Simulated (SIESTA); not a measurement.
**Energy of Ta2Se along an even scaling of the cell**

System: Ta2Se (6 atoms in the cell).
Method: Kohn-Sham DFT of a periodic cell, LDA, PseudoDojo 0.4 standard, converted to PSML, no spin polarisation (SIESTA 5.4.2).

The 7 runs differ only in the geometry, by an even scaling of the cell at fixed fractional positions. The structure derives from an entry of the Crystallography Open Database.

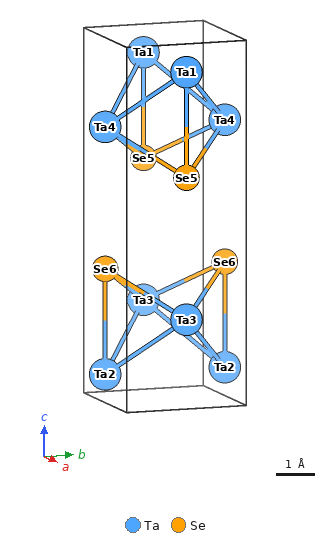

Figure 1. The structure of run 4 (ball-and-stick view of the cell of the calculation, seen slightly off an axis; atoms are numbered from 1 in the order of the input). An atom can appear more than once, as a periodic image.

### Input of run 4
```
SystemName                      Ta2Se
SystemLabel                     Ta2Se
NumberOfSpecies                 2
NumberOfAtoms                   6
%block ChemicalSpeciesLabel
  1  73 Ta
  2  34 Se
%endblock ChemicalSpeciesLabel

LatticeConstant                 1.0 Ang
%block LatticeVectors
     3.3750000000     0.0000000000     0.0000000000
     0.0000000000     3.3750000000     0.0000000000
     0.0000000000     0.0000000000     9.8320000000
%endblock LatticeVectors
AtomicCoordinatesFormat         Fractional
%block AtomicCoordinatesAndAtomicSpecies
     0.0000000000     0.5000000000     0.9224000000  1  Ta
     0.5000000000     0.0000000000     0.0776000000  1  Ta
     0.0000000000     0.5000000000     0.2447000000  1  Ta
     0.5000000000     0.0000000000     0.7553000000  1  Ta
     0.0000000000     0.5000000000     0.6335000000  2  Se
     0.5000000000     0.0000000000     0.3665000000  2  Se
%endblock AtomicCoordinatesAndAtomicSpecies

%block kgrid.MonkhorstPack
    6   0   0  0.0
    0   6   0  0.0
    0   0   2  0.0
%endblock kgrid.MonkhorstPack
XC.Functional                   LDA
XC.Authors                      PW92
PAO.BasisSize                   DZP
PAO.EnergyShift                 0.003 Ry
Mesh.Cutoff                     800 Ry
OccupationFunction              FD
ElectronicTemperature           0.05 eV
MaxSCFIterations                120
SCF.MustConverge                false
SCF.Mixer.Method                Pulay
SCF.Mixer.Weight                0.25
SCF.Mixer.History               8
SCF.DM.Tolerance                5.0e-05
SCF.H.Tolerance                 1.0e-03 eV
WriteForces                     true
Charge.Mulliken                 end
%block PAO.Basis
  Ta 5
  n=5 0 2
    3.138 0.000
  n=6 0 2
    7.656 0.000
  n=5 1 2
    3.782 0.000
  n=6 1 1
    7.656
  n=5 2 2
    7.124 0.000
  Se 4
  n=4 0 2
    5.129 0.000
  n=4 1 2
    6.695 0.000
  n=3 2 2
    2.657 0.000
  n=4 2 1
    6.695
%endblock PAO.Basis
```

Command:
```bash
siesta < Ta2Se.fdf > Ta2Se.out 2>&1
```

Run 2 differs from it as follows:
```diff
-     3.3750000000     0.0000000000     0.0000000000
-     0.0000000000     3.3750000000     0.0000000000
-     0.0000000000     0.0000000000     9.8320000000
+     3.3293863003     0.0000000000     0.0000000000
+     0.0000000000     3.3293863003     0.0000000000
+     0.0000000000     0.0000000000     9.6991188459
```

### Results, with one run withheld

```csv
run,volume per atom (Å³),"free energy per atom, from the lowest run given (meV)",pressure (GPa)
1,17.546,15.99,7.84
2,17.919,?,?
3,18.292,0.00,−0.66
4,18.665,5.78,−4.20
5,19.039,19.53,−7.52
6,19.412,40.44,−10.34
7,19.785,67.61,−12.96
```

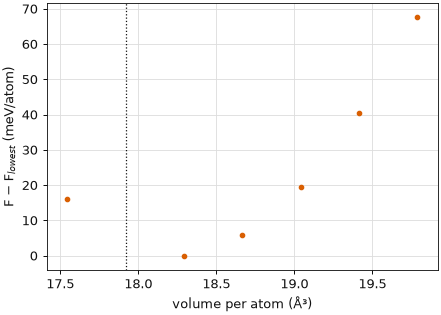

Figure 2. Free energy per atom of the runs given; the dotted line marks run 2.

Estimate the energy of run 2 from the others.

A cubic polynomial in V^(−2/3) (the Birch–Murnaghan form), fitted to the 6 runs given, misses them by at most 0.03 meV per atom. With x = V^(−2/3) − 0.14161 Å⁻², it reads F = 8.7367 − 6399.3 x + 1.1486e+06 x² + 1.5688e+06 x³ (meV per atom). At run 2 it gives 3.05 meV per atom, and the run itself gives 3.04. The slope of the fit gives a pressure −dF/dV of 3.36 GPa there, and the run prints 3.39 GPa. The fit has its minimum at 18.228 Å³ per atom, where V d²F/dV² gives 189 GPa. Cell shape and fractional positions are held, so this is the stiffness under even scaling; the relaxed bulk modulus wasn't computed and can be far lower in a crystal of layers, chains or molecules like this one.

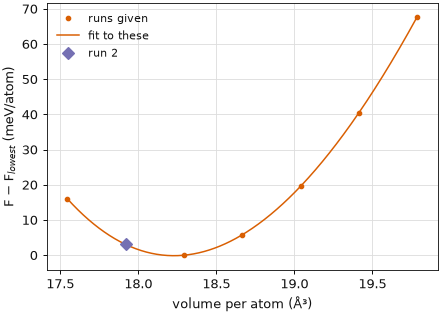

Figure 3. The fit and the withheld run.

### Some lines of the output (run 2)
```
[...]
outcell: Cell volume (Ang**3)        :    107.5129
stepf: Fermi-Dirac step function
siesta: Etot    =    -13680.955498
siesta: FreeEng =    -13680.968896
        iscf     Eharris(eV)        E_KS(eV)     FreeEng(eV)     dDmax    Ef(eV) dHmax(eV)
siesta: E_KS(eV) =           -13687.8689
siesta: E_KS - E_eggbox =    -13687.8689
siesta: Etot    =    -13687.868905
siesta: FreeEng =    -13687.888212
siesta:         Fermi =      -4.053109
siesta: Cell volume =        107.512920 Ang**3
    Orbital volume contribution        =           6.360294 eV
```

Notes: Points of doubt noted for this run: mulliken charges of long orbitals. Spin–orbit coupling is left out, which matters for Ta. With a small basis of atomic orbitals these values can differ much from converged plane-wave results.

Timing: 7 timed runs behind this (LDA single point; inputs of 6 atoms) needed 2.6 to 3.2 min of wall time each (median 2.9 min), on one thread of Arm Neoverse V1. Launch command of the longest: `siesta Ta2Se.fdf > Ta2Se.out 2>&1`. The hosts were shared, so the times are rough.
